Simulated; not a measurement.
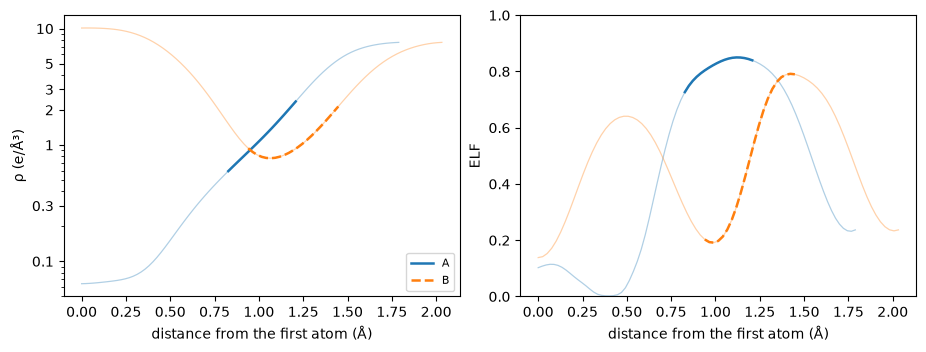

Figure. Al$_{4}$Ru$_{4}$O (slab). Valence charge density (pseudo) and ELF along straight lines between neighbouring atoms. Thin, pale parts lie inside the atomic spheres.

Computed without spin polarisation.

Computed with DFT PBEsol, scalar-relativistic, plane waves, PAW.

The density is the valence pseudo-density of a PAW calculation; it isn't the true density close to the nuclei.

```xyz
9
Lattice="2.9764 0.0000 0.0000 0.0000 4.2093 0.0000 0.0000 0.0000 25.3139" Properties=species:S:1:pos:R:3 pbc="T T T"
Al    0.0000    2.1046    8.4999
Ru    1.4882    0.0000    8.4999
Al    0.0000    0.0000   10.6048
Ru    1.4882    2.1046   10.6048
Al    0.0004    2.1007   12.6610
Ru    1.4886    0.0054   12.7190
Al    0.0006    4.0909   14.6932
Ru    1.4889    2.0947   14.9005
O     0.0008    1.1722   15.9321
```

**Which curve belongs to which contact (Al–O and Ru–O)? The first atom named is at distance zero.**

Curve A: Al–O (1.79 Å): ρ at the midpoint is about 0.75 e/Å³; the ELF peaks at about 0.85 in the valence shell of O, 0.7 Å from its nucleus, and is about 0.80 at the midpoint. Curve B: Ru–O (2.03 Å): the density is about 0.79 e/Å³ at the midpoint; the ELF peaks at about 0.80 in the valence shell of O, 0.6 Å from its nucleus, and drops to about 0.20 between the two atoms; no shared electron pair shows on this line.

Timing: the PBEsol relaxation behind this (9 atoms in its input) took 6.7 min of wall time on 2 threads of Intel Xeon Platinum 8259CL (Skylake/Cascade Lake), with a peak memory of 0.91 GiB. The command was `dft run input.yaml --threads 2 --pin off --max-ram 5120MiB --backend cpu --events-out ev --progress --plain --runs-dir out`. The host was shared, and the program was a development build.
